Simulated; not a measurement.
The structure in question:

```yaml
crystal:
  lattice:
    - [4.04909, 0.00000, 0.00000]
    - [-2.02437, 3.50671, 0.00000]
    - [-0.81059, -1.40228, 9.91834]
  atoms:
    - { symbol: Al, position: [0.50000, 0.83333, 0.41667] }
    - { symbol: Al, position: [0.90000, 0.90000, 0.75000] }
    - { symbol: Al, position: [0.70000, 0.36667, 0.08333] }
    - { symbol: Al, position: [0.10000, 0.10000, 0.25000] }
    - { symbol: Al, position: [0.50000, 0.16667, 0.58333] }
    - { symbol: Al, position: [0.30000, 0.63333, 0.91667] }
    - { symbol: Cu, position: [0.80000, 0.46667, 0.33333] }
    - { symbol: Cu, position: [0.20000, 0.53333, 0.66667] }
    - { symbol: Cu, position: [0.00000, 0.00000, 0.00000] }
```

Before looking at a picture, describe the arrangement of atoms.

Answer. The material is Al2Cu. The atoms follow space group P-1 (No. 2); the Bravais lattice is primitive triclinic. Atoms per cell: 9 (6 Al, 3 Cu). Counting atoms within bonding range gives coordination numbers of Al 4 and Cu 7 to 8 (mean 7.3).

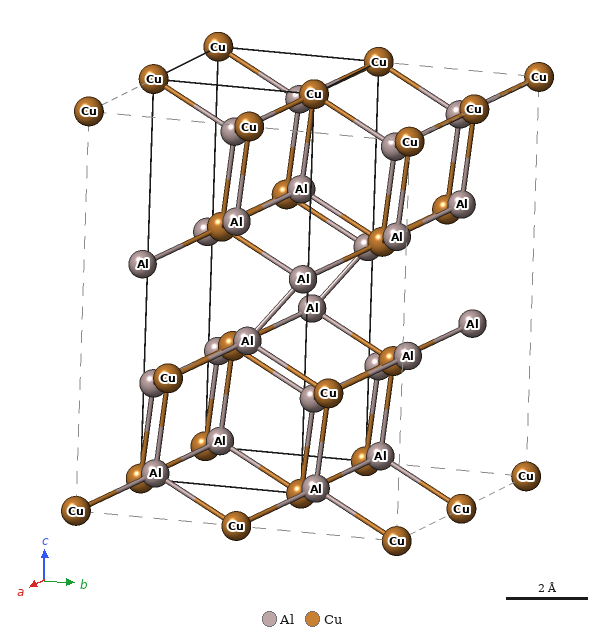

Ball-and-stick drawing of the structure, looking slightly off an axis. The structure is repeated 2×2×1 times; solid lines mark one conventional unit cell.

Its origin is a structure listed in the Materials Project. The cell was then strained or its atoms displaced on purpose. It was the input of a calculation with the program.

At this level of theory the cell isn't at rest (compressed, at 4 GPa and force components up to 6.2 eV/Å), so its distances can differ from those at equilibrium, the more so the softer the solid.

The PBEsol single point behind this (9 atoms in its input) needed 57 s of wall time on 2 threads of Intel Xeon Platinum 8488C (Sapphire Rapids), with a peak memory of 1.8 GiB. The command was `dft run input.yaml --threads 2 --pin off --max-ram 5120MiB --backend cpu --events-out ev --progress --plain --runs-dir out`. The host was shared, and the program was a development build.
